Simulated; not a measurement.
System: MoS2, space group R3m (No. 160), 3 atoms in the primitive cell, relaxed with r2SCAN+rVV10; a = 3.175 Å, c = 18.582 Å (hexagonal axes). Starting point: PBE, built-in PAW set, no spin polarisation, no spin-orbit coupling, 6×6×6 k mesh, 420 eV cutoff, fixed occupations. Many-body step: G0W0 with empty bands 575, screening cutoff 260 eV and frequency treatment contour deformation.

In PBE the smallest gap over these k points is 0.95 eV, with direct gaps of 2.11 eV at Z, 2.44 eV at (0.00, 0.17, −0.17) and 2.81 eV at F.

Question: What does G0W0 give?

Answer: Over the k points that were corrected, the smallest gap goes from 0.95 eV in PBE (Z to (0.00, 0.17, −0.17)) to 1.34 eV in G0W0 (Z to (0.00, 0.17, −0.17)), a change of +0.39 eV (+40 %). Counted from the valence top, the lowest empty level moves by +0.45 eV at Z, +0.39 eV at (0.00, 0.17, −0.17) and +0.60 eV at F; over the 17 points that were corrected the shifts run from +0.36 to +0.60 eV: a spread of 0.24 eV on a mean of 0.46 eV, so one scissor shift doesn't describe this level. Only two empty levels a point were corrected, so a higher one could drop under them. At (0.33, −0.50, −0.50) two empty levels change order: the one that is lowest in PBE moves by +0.50 eV. The top filled level also moves against the valence top, by −0.15 eV at (0.00, 0.00, 0.17). The quasiparticle weight (renormalisation factor) lies between 0.71 and 0.74 for the top filled and first empty levels.

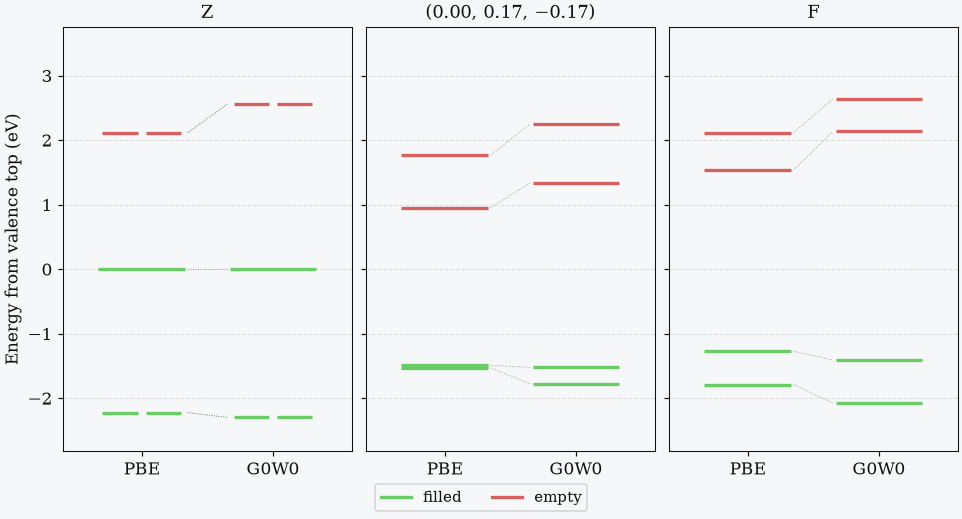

Levels at Z, (0.00, 0.17, −0.17) and F in PBE and in G0W0, each set counted from its own valence top. Degenerate partners of corrected states are drawn at the same energy at named points, and can be missing at the others. In reduced coordinates of the cell that was run, Z is (0.5, 0.5, 0.5) and F is (0.5, 0.5, 0).

| k point | PBE direct gap (eV) | G0W0 direct gap (eV) |
| --- | --- | --- |
| Z | 2.11 | 2.56 |
| (0.00, 0.17, −0.17) | 2.44 | 2.86 |
| F | 2.81 | 3.54 |

Spin-orbit coupling is left out, which matters for Mo. The k mesh is thin for GW. Bands, cutoffs and mesh are finite, so these values aren't at the basis limit.

Cost: the run behind this (3 atoms in its input) needed 2.4 min of wall time on one NVIDIA H100 GPU, with 2 threads of AMD EPYC 7R13 (Zen 3). The host was shared with other jobs. The program was a development build.
